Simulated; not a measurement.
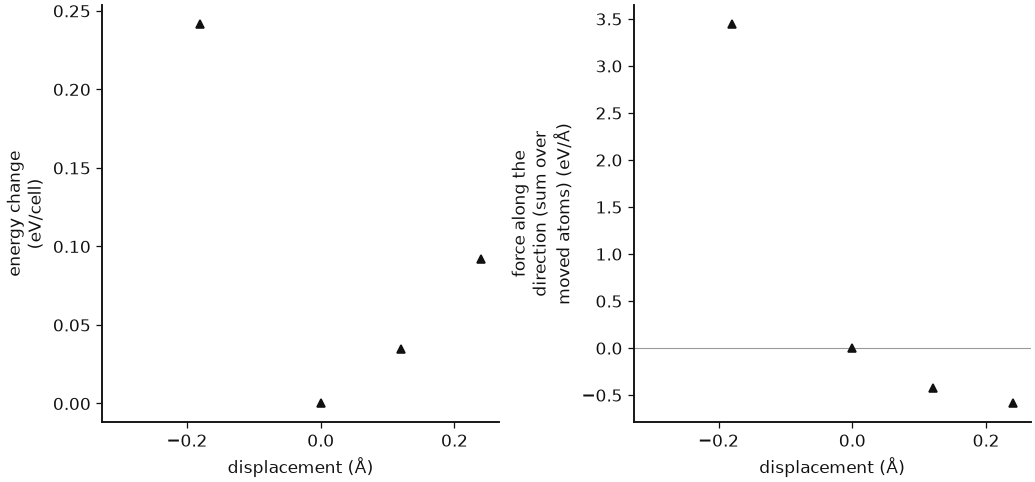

Plotted: energy change and force along the direction (sum over moved atoms) against displacement for BaTiO₃, space group Amm2 (No. 38).

The given structure:
```xyz
5
Lattice="4.0082 0.0000 0.0000 0.0000 2.8733 2.8859 0.0000 -2.8733 2.8859" Properties=species:S:1:pos:R:3 pbc="T T T"
Ba    0.0000    0.0000    0.0466
Ti    2.0041    0.0000    2.9997
O     0.0000    0.0000    2.8376
O     2.0041   -1.4056    4.2619
O     2.0041    1.4056    4.2619
```

How it was computed, with an electronic-structure code: one atom of a crystal moved along a line, all else fixed, by plane-wave density functional theory with PAW datasets, free energies less that of the undisturbed cell; scalar-relativistic. Level: PBE+U, no spin polarisation.

- wave cutoff: 420 eV
- k mesh: 6×6×6
- occupations: Gaussian
- smearing width: 0.05 eV
- k shift: (0, 0, 0) (mesh steps)
- start: relaxed
- moved atom: 2
- direction: (0, 0.6706, −0.7418) (Cartesian unit vector)

The point at displacement −0.30 Å is left out of the plot. What does the calculation give there?

| displacement (Å) | energy change (eV/cell) | force along the direction (sum over moved atoms) (eV/Å) |
| --- | --- | --- |
| −0.30 | 0.9516 | 8.93 |

Time and hardware: 5 of the runs behind this (PBE+U single point; inputs of 5 atoms) took 17 to 24 s of wall time each (median 23 s), on one thread of Arm Neoverse V2. Launch command: `dft run input.yaml --threads 1 --pin off --max-ram 2560MiB --backend cpu --events-out ev --progress --plain --runs-dir out`. The hosts were shared with other jobs. The program was a development build.
